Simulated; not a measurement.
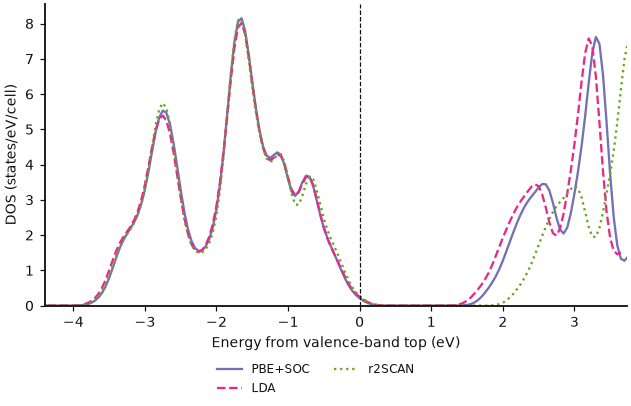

Total densities of states of RbScS2, space group R-3m, 4 atoms in the cell, by three methods on the same cell. The curves are built from the levels of the k mesh with Gaussians 0.3 eV wide, which also blur the band edges. Each is counted from its own valence-band top.

> What changes from one method to the other?

PBE+SOC gives a gap of 1.73 eV, LDA gives a gap of 1.58 eV and r2SCAN gives a gap of 2.13 eV.

Settings. PBE+SOC: DFT, PBE with spin-orbit coupling, plane waves, PAW, 8×8×8 k mesh, 420 eV cutoff. LDA: DFT, LDA, plane waves, PAW, no spin polarisation, 8×8×8 k mesh, 420 eV cutoff. r2SCAN: DFT, r2SCAN, plane waves, PAW, no spin polarisation, 8×8×8 k mesh, 500 eV cutoff.

Cost: 3 timed runs behind this (inputs of 4 atoms) took 8.6 to 54 s of wall time each, on 2 threads of Arm Neoverse N1. The hosts were shared, and the program was a development build.
